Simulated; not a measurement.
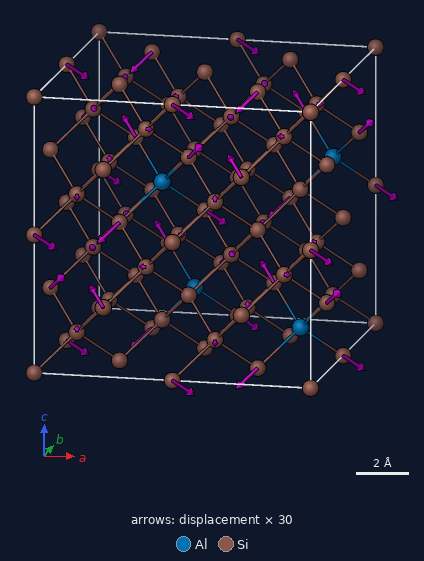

This is a relaxation of a defect cell of composition AlSi15. The starting structure is drawn; purple arrows show the displacements, magnified 30 times.

Style: ball-and-stick. Shown: the conventional cell (4 times the calculation's cell), slightly off an axis. Lengths and directions refer to the drawn axes.

Case: Al on a Si site (b), charge +0, atoms relaxed at the host's cell.

Level of theory: DFT PBE, scalar-relativistic, plane waves, PAW.

Input
```yaml
crystal:
  lattice:
    - [0.0, 5.4700936587, -5.4700936587]
    - [5.4700936587, 5.4700936587, 0.0]
    - [5.4700936587, 0.0, -5.4700936587]
  atoms:
    - { symbol: Al, position: [0.375, 0.375, 0.375], spin: 0.2 }
    - { symbol: Si, position: [0.375, 0.875, 0.375] }
    - { symbol: Si, position: [0.875, 0.375, 0.375] }
    - { symbol: Si, position: [0.875, 0.875, 0.375] }
    - { symbol: Si, position: [0.375, 0.375, 0.875] }
    - { symbol: Si, position: [0.375, 0.875, 0.875] }
    - { symbol: Si, position: [0.875, 0.375, 0.875] }
    - { symbol: Si, position: [0.875, 0.875, 0.875] }
    - { symbol: Si, position: [0.5, 0.5, 0.0], spin: 0.2 }
    - { symbol: Si, position: [0.5, 0.0, 0.0] }
    - { symbol: Si, position: [1.0, 0.5, 0.0] }
    - { symbol: Si, position: [1.0, 0.0, 0.0] }
    - { symbol: Si, position: [0.5, 0.5, 0.5], spin: 0.2 }
    - { symbol: Si, position: [0.5, 0.0, 0.5], spin: 0.2 }
    - { symbol: Si, position: [1.0, 0.5, 0.5], spin: 0.2 }
    - { symbol: Si, position: [1.0, 0.0, 0.5] }
  host:
    lattice:
      - [0.0, 2.7350468294, 2.7350468294]
      - [2.7350468294, 0.0, 2.7350468294]
      - [2.7350468294, 2.7350468294, 0.0]
    atoms:
      - { symbol: Si, position: [0.25, 0.25, 0.25] }
      - { symbol: Si, position: [0.0, 0.0, 0.0] }
basis:
  ecutwfc: 420
  xc_grid: 2
kpoints:
  mp_grid: { grid: [4, 4, 4], shift: [0.0, 0.0, 0.0] }
hamiltonian:
  xc: pbe
scf:
  occupations: { method: gaussian, width: 0.01 }
output:
  forces: true
  stress: false
  eigenvalues: true
  populations: true
  charged_corrections:
    defect_position: [0.375, 0.375, 0.375]
    epsilon: [[12.9823, 0.0, 0.0], [0.0, 12.9823, 0.0], [0.0, 0.0, 12.9823]]
  write_density: true
  write_potential: true
  elf: true
  volumetric_format: npy
magnetization:
  spin_polarized: true
relax:
  adjacent_minimum: "off"
  f_tol: 0.025
  max_steps: 45
```

Command:
```bash
dft run input.yaml --threads 4 --pin off --max-ram 10240MiB --backend cpu --events-out ev --progress --plain --runs-dir out
```

Atoms of which element are displaced furthest, and by how much?

Silicon: up to 0.042 Å, against 0.000 Å for aluminium.

What happened in the run?

The largest moves, 0.042 Å, are those of Si9, Si13, Si14 and Si15. Si9 goes along [−1 1 1]. Al stays in place. The cell doesn't change. Some distances before and after: Al1–Si13 2.369 → 2.411 Å, Si2–Si13 2.369 → 2.349 Å, Si2–Si10 2.369 → 2.374 Å. After 2 geometry steps the energy has fallen by 60.5 meV per cell of the calculation. Largest force component: 0.37 eV/Å at the start, 0.0025 eV/Å at the end. The program noted that the starting moments weren't kept.

Limits of the set-up: the periodic images lie only 7.7 Å apart, so the values are limited by the cell's size.

The PBE relaxation behind this (16 atoms in its input) needed 36 s (wall time) on 4 threads of Arm Neoverse V1, with a peak memory of 0.81 GiB. The machine was shared with other jobs. The program was a development build.
